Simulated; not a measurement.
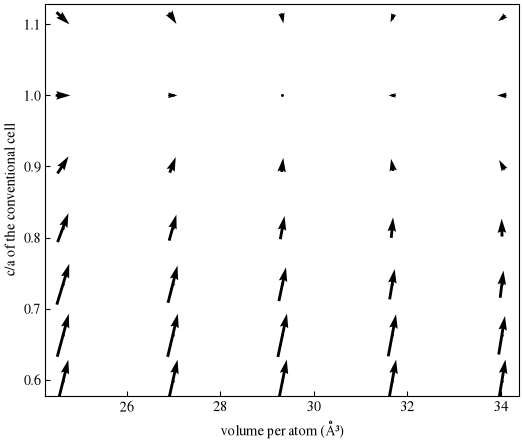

YTe (Fm-3m, No. 225; 2 atoms in the cell). The energy is mapped over volume and the cell's shape. The first coordinate is: volume per atom; the second: c/a of the conventional cell. Nothing is relaxed (symmetry fixes all fractional coordinates). The scan uses a 5 × 7 grid. Points are written as (first, second). Level of theory: DFT PBE, scalar-relativistic, plane waves, PAW. Settings: cutoff 420 eV, k-mesh 14×14×14, gaussian smearing 0.15 eV, no spin polarisation.

Drawn: dots at the grid points, arrows along the force (downhill), their lengths compressed.

### The arrows alone are given. Where is the energy lowest?

The arrows converge at (29.33 Å³, 1.000) (read from the interpolated surface).

The energy map of the same scan:

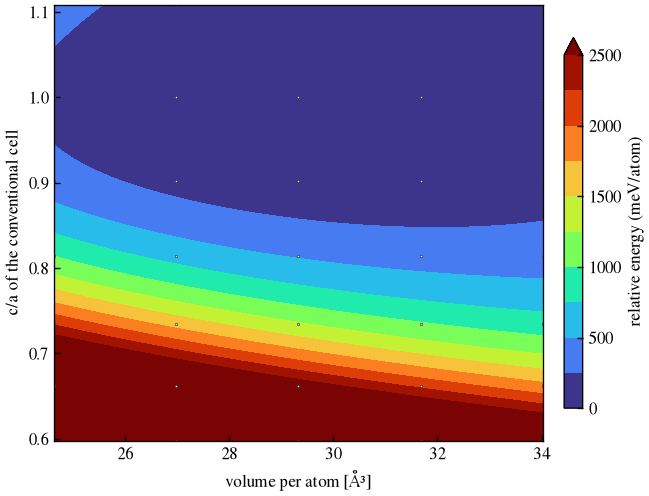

Energies are in meV/atom, from the lowest grid point; between grid points the surface is interpolated.

The run behind this (2 atoms in its input) needed 3.7 min of wall time on one thread of Intel Xeon 6975P-C (Granite Rapids). The host was shared, so the time is rough. The program was a development build.
